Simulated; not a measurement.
Single-point calculation of Si

- system: Si (C2/m, 2 atoms in the cell)
- method: DFT LDA, scalar-relativistic, plane waves, PAW, no spin polarisation

The structure derives from a Materials Project entry. It belongs to a series of runs on one base structure; here: mode 6 (296.2 1/cm) frozen in, largest displacement +0.175 A. Figures and captions count atoms from 1; the log counts them from 0 in places.

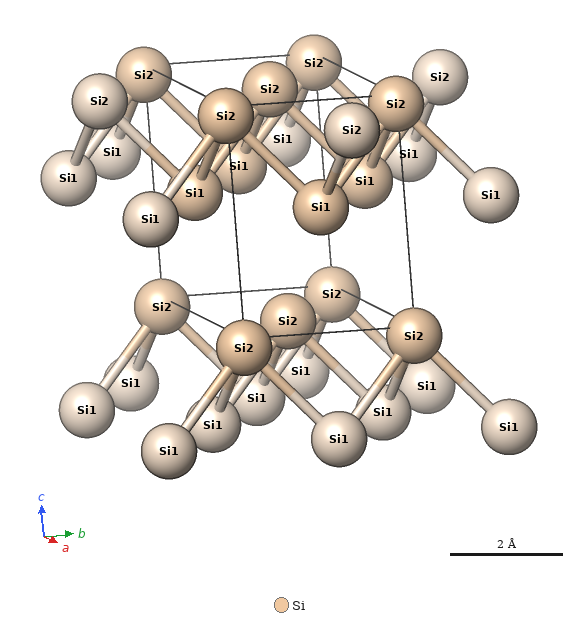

*The input geometry (ball-and-stick view of the cell 2 times as large as that of the calculation, set on its symmetry axes, seen slightly off an axis; neighbours outside the cell are drawn fainter; atoms are numbered from 1 in the order of the input). An atom can appear more than once, as a periodic image.*

Near neighbours in the periodic cell (some may lie outside the picture): Si has 3 Si at 2.32 to 2.41 Å.

## Summary

- outcome: converged
- space group (tolerance 0.01 Å): C2/m (12)
- electrons treated: 8
- free energy: −1216.1872 eV
- Fermi energy: 10.886 eV
- gap on the k-point mesh: none (metallic)
- pressure: 8.45 GPa
- largest force (length of the vector): 2.099 eV/Å
- hardware: 2 threads of Arm Neoverse V2, 24 GiB of memory available, shared host
- wall time: 16 s (CPU time 32 s)
- peak memory: 0.76 GiB

## Input file
```yaml
crystal:
  lattice:
    - [-1.6356629409, -1.6356629409, 1.3048122898]
    - [-1.6356629409, 1.6356629409, 1.3048122898]
    - [-3.2713258818, 0.0, -2.6096245796]
  atoms:
    - { symbol: Si, position: [0.5145838181, 0.5145838181, 0.4574318] }
    - { symbol: Si, position: [-0.0145838181, -0.0145838181, 0.0425682] }
basis:
  ecutwfc: 420
kpoints:
  mp_grid: { grid: [24, 24, 14] }
hamiltonian:
  xc: lda
scf:
  occupations: { method: gaussian, width: 0.15 }
output:
  forces: true
  stress: true
  eigenvalues: true
  write_density: true
  write_potential: true
  elf: true
  volumetric_format: npy
```

Run as:
```bash
dft run input.yaml --threads 2 --pin off --max-ram 5120MiB --backend cpu --events-out ev --progress --plain --runs-dir out
```

## Output
```
Engine: dft, aarch64-unknown-linux-gnu
Pseudopotentials: kind: paw
Pseudopotential: Si, paw, valence charge 4, recommended cutoff 420 eV (normal), Si.paw
Functional definition: SPW92
  exchange = slater_x
  correlation = pw_c
Crystal: 2 atoms, lattice volume = 27.927 Å³
Basis set: ecut = 420 eV, 543 PW (Γ)
Bands: 8, of which v1, the nominal top of the filled ones, is band 4 counted from 1 (3 counted from 0)
Symmetry: 4 space group operations
Space group: C2/m (ITA 12), of the structure as read, at distance tolerance 3.0e-5 Å
k-points: 2114 of 8064
Non-local potential: Si, projectors of the file, l = 0: 2, l = 1: 2, l = 2: 2
PAW form: soft (Blöchl's): semilocal exchange-correlation on the pseudo side does not see the compensation charge
PAW frozen core: Si, regenerated for the run's functional, and the local potential with it (the file was generated under x = pbe(κ = 0.804, μ = 0.2195149727645171), c = pbe(β = 0.06672455060314922))
PAW one-centre angular grid: Si, 110 points (default); XC on 64 Gauss nodes
Initial density: superposition of atomic densities (neutral atoms: chi_scale 0, normalization atom), corrected by the library's trained network
Initial wavefunctions: pseudopotential atomic-orbital guess
Functional: x = slater, c = lda
SCF iter   1: F=—  HF=-1216.188731 eV  |F-HF|=—  |Δ(HF+E_count)|=         —  Δρ=4.34e-3  dr2=4.36e-3  ethr=1.77e-3  ⟨swp⟩=5.0  Hψ=132387  notcnv=0
preconditioner: auto → none  [metal: Δε(μ)=0.002 eV  Ē_g=10.428 eV  σ=0.150 eV  W_gap=0.01  n_scr=2 (ndim 8)  ℏωp=19.9 eV  f_vac=0.000  D(μ)=0.83/eV (n_scr^D=2)  sad-step TF]
SCF iter   2: F=—  HF=-1216.187759 eV  |F-HF|=—  |Δ(HF+E_count)|=   9.72e-4  Δρ=2.51e-3  dr2=1.46e-3  ethr=5.44e-5  ⟨swp⟩=1.0  Hψ=33827  notcnv=0
SCF iter   3: F=—  HF=-1216.187229 eV  |F-HF|=—  |Δ(HF+E_count)|=   5.30e-4  Δρ=3.40e-4  dr2=1.04e-4  ethr=1.82e-5  ⟨swp⟩=2.0  Hψ=24980  notcnv=0
SCF iter   4: F=—  HF=-1216.187197 eV  |F-HF|=—  |Δ(HF+E_count)|=   3.26e-5  Δρ=8.08e-5  dr2=7.48e-7  ethr=1.30e-6  ⟨swp⟩=2.2  Hψ=22159  notcnv=0
SCF iter   5: F=—  HF=-1216.187197 eV  |F-HF|=—  |Δ(HF+E_count)|=   1.94e-7  Δρ=1.90e-5  dr2=2.21e-7  ethr=9.35e-9  ⟨swp⟩=2.0  Hψ=24846  notcnv=0
SCF iter   6: F=-1216.187197 eV  HF=-1216.187197 eV  |F-HF|=1.36e-9  |Δ(HF+E_count)|=   6.19e-8  Δρ=2.10e-6  dr2=1.95e-9  ethr=1.25e-9  ⟨swp⟩=8.8  Hψ=98057  notcnv=0
SCF 1 converged in 6 iterations: F = -1216.187197 eV  dr2 = 1.95e-9
  greatest PAW one-centre occupation: 0.681 electrons in one spin orbital (limit 2), on the Si atom at site 1 (counted from 0), in its partial waves of l = 0
```

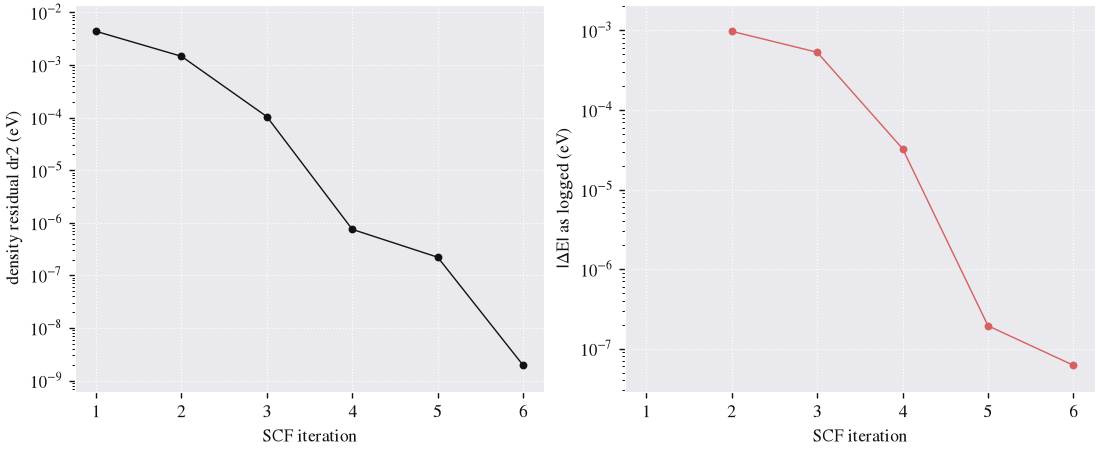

*Convergence of the self-consistent field: density residual dr2 and size of the energy change against the SCF iteration.*

The residual falls at every step.

```
SCF converged after 6 iterations
Free energy (F): -1216.187197 eV
Harris-Foulkes:  -1216.187197 eV  (|F-HF|=1.36e-9)
Internal energy: -1216.177908 eV  (E = F + TS)
E sigma→0 (E₀):  -1216.182552 eV
Entropy (-TS):   -0.009289 eV (-4.644 meV/atom)
Fermi energy:    10.886002 eV
--- Per-component energies (eV) ---
  E_band       = 39.682482
  E_kinetic    = 86.249695
  E_local      = -5.995408  (includes V_loc(G=0)·N_el)
  E_nonlocal   = 53.854203
  E_hartree    = 4.467592
  E_xc         = -112.875826
  E_vxc        = -98.386079  (∫ρ·V_xc dr)
  E_paw        = -971.450711  (= ΣΔE_a)
  E_vpaw       = -4.975006  (= ΣTr[D̂ρ^β])
  E_aug_tail   = 0.000013  (compensation charges beyond the density's cutoff)
  E_ewald      = -270.596127
  E_core_change = 0.168661  (= ΣΔE_core)
  E_smearing   = -0.009289  (= −TS)
  E_closure    = 0.000000  (closes the sum)
  Σ components = -1216.187197   (vs F -1216.187197, Δ=0.00e0)
--- Forces (eV/Å), atoms counted from 1 ---
  atom   1  Si    -0.98968302     0.00000000    -1.85076183
  atom   2  Si     0.98968302     0.00000000     1.85076183
  max |Σ_I F_I| component: 0.00e0 eV/Å
--- Stress (GPa, compression-positive) ---
        6.200669       0.000000      -0.355588
        0.000000       6.013035       0.000000
       -0.355588       0.000000      13.137499
  P = ⅓ Tr σ = 8.4504 GPa (84.504 kbar)
--- Band table (eV; the first three rows and the last of 2114) ---
  k-point 0: bands = ["-4.1434", "4.9107", "4.9128", "14.9726", "16.5770", "16.7857", "19.4128", "20.7162"]
  k-point 1: bands = ["-4.1069", "3.7968", "6.1089", "14.9735", "16.6090", "16.7970", "19.3965", "20.2247"]
  k-point 2: bands = ["-3.9991", "2.7707", "7.3824", "14.9807", "16.6847", "16.8313", "19.3243", "19.7109"]
  k-point 2113: bands = ["4.2163", "4.4288", "8.7713", "8.8781", "9.3202", "11.5845", "11.8329", "13.2367"]
```

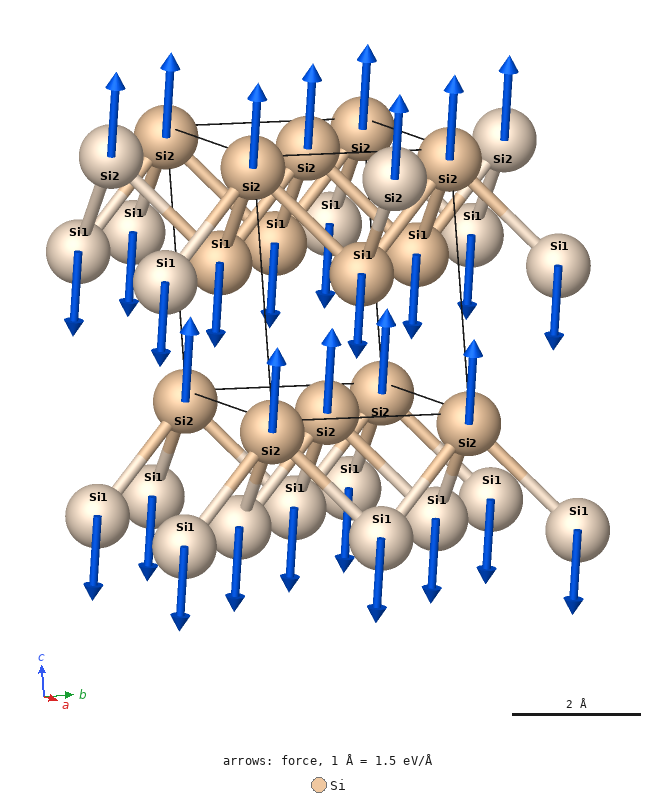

*Forces on the atoms as blue arrows (ball-and-stick view of the cell 2 times as large as that of the calculation, set on its symmetry axes, seen slightly off an axis; neighbours outside the cell are drawn fainter; atoms are numbered from 1 in the order of the input).*

The largest act on Si1, Si2 (2.10 eV/Å). The geometry is not a stationary point of this energy.

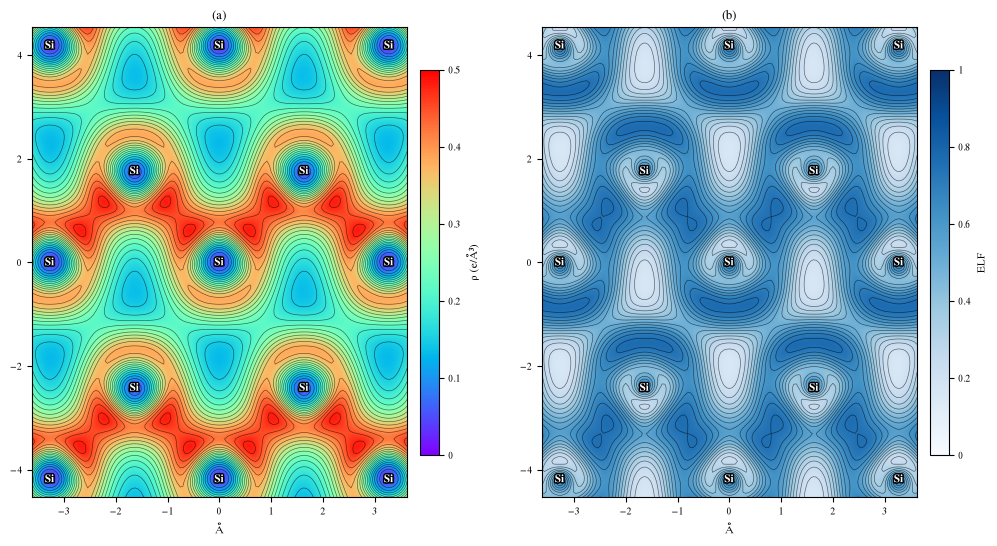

*(a) valence charge density (pseudo); (b) ELF on the (100) plane of the conventional cell.*

Away from the nuclei the density in this plane falls to 0.13 e/Å³ at its lowest. The plotted fields are those of the smooth pseudo-waves, so they aren't physical inside the PAW spheres.

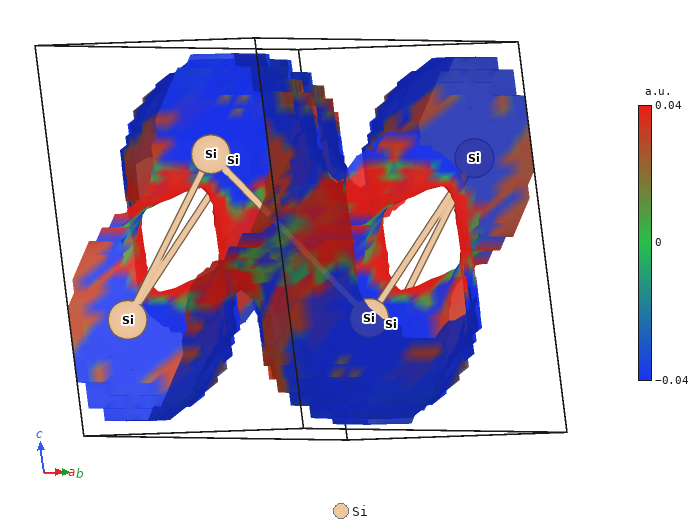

*Non-covalent interaction (NCI) plot: the surface where the reduced density gradient is 0.6, for densities under 0.05 a.u., coloured by sign(λ₂)ρ; seen at an oblique angle. The outline is the cell set on symmetry axes.*
